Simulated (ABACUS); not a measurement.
**Electronic-structure run, with input and output: ZrO$_{2}$ (part 2 of 2)**

Continued. System: ZrO$_{2}$ (Fm-3m, 3 atoms in the cell). Method: Kohn-Sham DFT of a periodic cell, PBE, spin-orbit coupling, PseudoDojo NC FR 0.4 PBE standard, no spin polarisation (ABACUS 3.10.1); cutoff 1360.57 eV, fermi-dirac of 0.05 eV. The structure derives from a Materials Project entry. It belongs to a series of runs on one base structure; here: bands on the converged density.

Geometry of the input (Å; fractional positions):
```
0.0000  2.5451  2.5451
2.5451  0.0000  2.5451
2.5451  2.5451  0.0000
Zr 0.0000  0.0000  0.0000
O  0.7500  0.7500  0.7500
O  0.2500  0.2500  0.2500
```

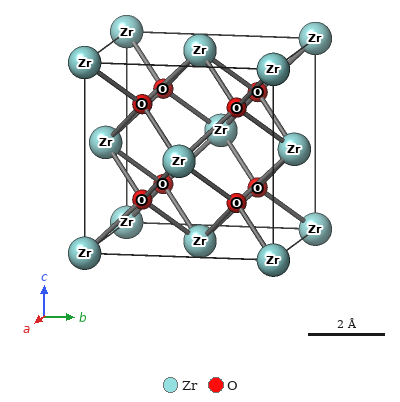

Figure 1. The structure as given in the input (ball-and-stick view of the cell 4 times as large as that of the calculation, set on its symmetry axes, seen slightly off an axis). An atom can appear more than once, as a periodic image.

**What the program printed, continued**
```
----------------------------------------------------------

 charge density convergence is achieved
 final etot is -2282.2424035 eV
 EFERMI = 13.886593597 eV

 STATE ENERGY(eV) AND OCCUPATIONS    NSPIN == 4
 1/102 kpoint (Cartesian) = 0.0000 0.0000 0.0000 (930 pws)
       1       -35.9473     0.00980392
       2       -35.9473     0.00980392
       3       -14.9626     0.00980392
       4       -14.9626     0.00980392
       5       -13.1975     0.00980392
       6       -13.1975     0.00980392
       7       -13.1975     0.00980392
       8       -13.1975     0.00980392
       9       -5.90521     0.00980392
      10       -5.90521     0.00980392
      11       -3.34238     0.00980392
      12       -3.34238     0.00980392
      13        6.98347     0.00980392
      14        6.98347     0.00980392
      15        6.98642     0.00980392
      16        6.98642     0.00980392
      17        6.98642     0.00980392
      18        6.98642     0.00980392
      19        11.6547     0.00980392
      20        11.6547     0.00980392
      21        11.7270     0.00980392
      22        11.7270     0.00980392
      23        11.7270     0.00980392
      24        11.7270     0.00980392
      25        15.5372    4.51329e-17
      26        15.5372    4.51329e-17
      27        15.5372    4.51329e-17
      28        15.5372    4.51329e-17
      29        19.1338    2.59961e-48
      30        19.1338    2.59961e-48
      31        21.4979    7.58623e-69
      32        21.4979    7.58623e-69
      33        21.4979    7.58623e-69
      34        21.4979    7.58623e-69
      35        21.5885    1.24102e-69
      36        21.5885    1.24102e-69
      37        26.5076        0.00000
      38        26.5076        0.00000
      39        26.8317        0.00000
      40        26.8317        0.00000
      41        26.8317        0.00000
      42        26.8317        0.00000
      43        35.8441        0.00000
      44        35.8441        0.00000

 2/102 kpoint (Cartesian) = 0.0000 0.019646 0.0000 (939 pws)
       1       -35.9458     0.00980392
       2       -35.9458     0.00980392
       3       -14.9708     0.00980392
       4       -14.9708     0.00980392
       5       -13.2146     0.00980392
       6       -13.2146     0.00980392
       7       -13.2021     0.00980392
       8       -13.2021     0.00980392
       9       -5.85619     0.00980392
      10       -5.85619     0.00980392
      11       -3.37923     0.00980392
      12       -3.37923     0.00980392
      13        7.01495     0.00980392
      14        7.01495     0.00980392
      15        7.01558     0.00980392
      16        7.01558     0.00980392
      17        7.08761     0.00980392
      18        7.08761     0.00980392
      19        11.4647     0.00980392
      20        11.4647     0.00980392
      21        11.6910     0.00980392
      22        11.6910     0.00980392
      23        11.7348     0.00980392
      24        11.7348     0.00980392
      25        15.5653    2.57363e-17
      26        15.5653    2.57363e-17
      27        15.6455    5.17788e-18
      28        15.6455    5.17788e-18
      29        19.2597    2.09293e-49
      30        19.2597    2.09293e-49
      31        21.3991    5.47721e-68
      32        21.3991    5.47721e-68
      33        21.4279    3.07706e-68
      34        21.4279    3.07706e-68
      35        21.5152    5.36900e-69
      36        21.5152    5.36900e-69
      37        26.5407        0.00000
      38        26.5407        0.00000
      39        26.8393        0.00000
      40        26.8393        0.00000
      41        26.9315        0.00000
      42        26.9315        0.00000
      43        36.1046        0.00000
      44        36.1046        0.00000

 3/102 kpoint (Cartesian) = 0.0000 0.039292 0.0000 (942 pws)
       1       -35.9414     0.00980392
       2       -35.9414     0.00980392
       3       -14.9942     0.00980392
       4       -14.9942     0.00980392
       5       -13.2629     0.00980392
       6       -13.2629     0.00980392
       7       -13.2155     0.00980392
       8       -13.2155     0.00980392
       9       -5.71386     0.00980392
      10       -5.71386     0.00980392
      11       -3.48338     0.00980392
      12       -3.48338     0.00980392
      13        7.10289     0.00980392
      14        7.10289     0.00980392
      15        7.10631     0.00980392
      16        7.10631     0.00980392
      17        7.38597     0.00980392
      18        7.38597     0.00980392
      19        10.8771     0.00980392
      20        10.8771     0.00980392
      21        11.7040     0.00980392
      22        11.7040     0.00980392
      23        11.7526     0.00980392
      24        11.7526     0.00980392
      25        15.6480    4.92277e-18
      26        15.6480    4.92277e-18
      27        15.8855    4.25604e-20
      28        15.8855    4.25604e-20
      29        19.6006    2.29354e-52
      30        19.6006    2.29354e-52
      31        21.1353    1.07090e-65
      32        21.1353    1.07090e-65
      33        21.1916    3.47301e-66
      34        21.1916    3.47301e-66
      35        21.3510    1.43361e-67
      36        21.3510    1.43361e-67
      37        26.4979        0.00000
      38        26.4979        0.00000
      39        27.0407        0.00000
      40        27.0407        0.00000
      41        27.2030        0.00000
      42        27.2030        0.00000
      43        35.8489        0.00000
      44        35.8489        0.00000

 4/102 kpoint (Cartesian) = 0.0000 0.058937 0.0000 (941 pws)
       1       -35.9346     0.00980392
       2       -35.9346     0.00980392
       3       -15.0309     0.00980392
       4       -15.0309     0.00980392
       5       -13.3347     0.00980392
       6       -13.3347     0.00980392
       7       -13.2362     0.00980392
       8       -13.2362     0.00980392
       9       -5.49146     0.00980392
      10       -5.49146     0.00980392
      11       -3.63800     0.00980392
      12       -3.63800     0.00980392
      13        7.24763     0.00980392
      14        7.24763     0.00980392
      15        7.25754     0.00980392
      16        7.25754     0.00980392
      17        7.85857     0.00980392
      18        7.85857     0.00980392
      19        10.1105     0.00980392
      20        10.1105     0.00980392
      21        11.7145     0.00980392
      22        11.7145     0.00980392
      23        11.7654     0.00980392
      24        11.7654     0.00980392
      25        15.7805    3.47662e-19
      26        15.7805    3.47662e-19
      27        16.1296    3.22795e-22
      28        16.1296    3.22795e-22
      29        20.0714    1.86674e-56
      30        20.0714    1.86674e-56
      31        20.7794    1.32271e-62
      32        20.7794    1.32271e-62
      33        20.8458    3.50611e-63
      34        20.8458    3.50611e-63
      35        21.1049    1.96620e-65
      36        21.1049    1.96620e-65
      37        26.4623        0.00000
      38        26.4623        0.00000
      39        27.4210        0.00000
      40        27.4210        0.00000
      41        27.5827        0.00000
      42        27.5827        0.00000
      43        34.6414        0.00000
      44        34.6414        0.00000

 5/102 kpoint (Cartesian) = 0.0000 0.078583 0.0000 (950 pws)
       1       -35.9261     0.00980392
       2       -35.9261     0.00980392
       3       -15.0775     0.00980392
       4       -15.0775     0.00980392
       5       -13.4197     0.00980392
       6       -13.4197     0.00980392
       7       -13.2623     0.00980392
       8       -13.2623     0.00980392
       9       -5.20874     0.00980392
      10       -5.20874     0.00980392
      11       -3.82122     0.00980392
      12       -3.82122     0.00980392
      13        7.44807     0.00980392
      14        7.44807     0.00980392
      15        7.46657     0.00980392
      16        7.46657     0.00980392
      17        8.47402     0.00980392
      18        8.47402     0.00980392
      19        9.29374     0.00980392
      20        9.29374     0.00980392
      21        11.6980     0.00980392
      22        11.6980     0.00980392
      23        11.7509     0.00980392
      24        11.7509     0.00980392
      25        15.9544    1.07235e-20
      26        15.9544    1.07235e-20
      27        16.3049    9.68919e-24
      28        16.3049    9.68919e-24
      29        20.4040    2.40782e-59
      30        20.4040    2.40782e-59
      31        20.4744    5.89087e-60
      32        20.4744    5.89087e-60
      33        20.6072    4.13685e-61
      34        20.6072    4.13685e-61
      35        20.7620    1.87137e-62
      36        20.7620    1.87137e-62
      37        26.5844        0.00000
      38        26.5844        0.00000
      39        27.8598        0.00000
      40        27.8598        0.00000
      41        28.0038        0.00000
      42        28.0038        0.00000
      43        33.4315        0.00000
      44        33.4315        0.00000

 6/102 kpoint (Cartesian) = 0.0000 0.098229 0.0000 (962 pws)
       1       -35.9166     0.00980392
       2       -35.9166     0.00980392
       3       -15.1297     0.00980392
       4       -15.1297     0.00980392
       5       -13.5075     0.00980392
       6       -13.5075     0.00980392
       7       -13.2910     0.00980392
       8       -13.2910     0.00980392
       9       -4.88991     0.00980392
      10       -4.88991     0.00980392
      11       -4.01131     0.00980392
      12       -4.01131     0.00980392
      13        7.70040     0.00980392
      14        7.70040     0.00980392
      15        7.72930     0.00980392
      16        7.72930     0.00980392
      17        8.50253     0.00980392
      18        8.50253     0.00980392
      19        9.19509     0.00980392
      20        9.19509     0.00980392
      21        11.6308     0.00980392
      22        11.6308     0.00980392
      23        11.6853     0.00980392
      24        11.6853     0.00980392
      25        16.1574    1.85199e-22
      26        16.1574    1.85199e-22
      27        16.3794    2.18225e-24
      28        16.3794    2.18225e-24
      29        20.0666    2.05462e-56
      30        20.0666    2.05462e-56
      31        20.1337    5.36881e-57
      32        20.1337    5.36881e-57
      33        20.3242    1.18815e-58
      34        20.3242    1.18815e-58
      35        21.2094    2.43518e-66
      36        21.2094    2.43518e-66
      37        26.8847        0.00000
      38        26.8847        0.00000
      39        28.2886        0.00000
      40        28.2886        0.00000
      41        28.4100        0.00000
      42        28.4100        0.00000
      43        32.2995        0.00000
      44        32.2995        0.00000

[... levels at 96 further k points ...]

 --------------------------------------------
 !FINAL_ETOT_IS -2282.242403532911 eV
 --------------------------------------------

 Output bands in file: OUT.ZrO2/BANDS_1.dat
```

**Standard output**
```
ABACUS v3.10.1

               Atomic-orbital Based Ab-initio Computation at UStc

%%%%%%%%%%%%%%%%%%%%%%%%%%%%%%%%%%%%%%%%%%%%%%%%%%%%%%%%%%%%%%%%%%%%%%%%%%%%%%%%%%%%%%%%%%%%%%%%%%%%%%%%%
 Warning: the number of valence electrons in pseudopotential > 4 for Zr: [Kr] 4d2 5s2
 Pseudopotentials with additional electrons can yield (more) accurate outcomes, but may be less efficient.
 If you're confident that your chosen pseudopotential is appropriate, you can safely ignore this warning.
%%%%%%%%%%%%%%%%%%%%%%%%%%%%%%%%%%%%%%%%%%%%%%%%%%%%%%%%%%%%%%%%%%%%%%%%%%%%%%%%%%%%%%%%%%%%%%%%%%%%%%%%%

 UNIFORM GRID DIM        : 45 * 45 * 45
 UNIFORM GRID DIM(BIG)   : 15 * 15 * 15
 ---------------------------------------------------------
 ---------------------------------------------------------
 SPIN    KPOINTS         PROCESSORS  THREADS     NBASE
 4       102             4           4           104
 ---------------------------------------------------------
 Use Systematically Improvable Atomic bases
 ---------------------------------------------------------
 ELEMENT ORBITALS        NBASE       NATOM       XC
 Zr      3s2p2d1f-8au    26          1
 O       2s2p1d-6au      13          2
 ---------------------------------------------------------
 Initial plane wave basis and FFT box
 ---------------------------------------------------------
 -------------------------------------------
 NONSELF-CONSISTENT :
 -------------------------------------------
 START CHARGE      : file
 ITER     TMAGX      TMAGY      TMAGZ       AMAG        ETOT/eV          EDIFF/eV         DRHO
 GE1      1.68e-14   1.87e-14  -1.07e-13   5.09e-13  -2.28224240e+03   0.00000000e+00   0.0000e+00
```

**Key numbers**

| quantity | value |
| --- | --- |
| outcome | converged |
| space group (tolerance 0.01 Å) | Fm-3m (225) |
| electrons treated | 24 |
| gap on the band path | 3.31 eV |
| hardware | 4 threads of Intel Xeon (Granite Rapids), 64 GiB of memory available, shared host |

**Remarks**

Points of doubt noted for this run: home made orbitals.
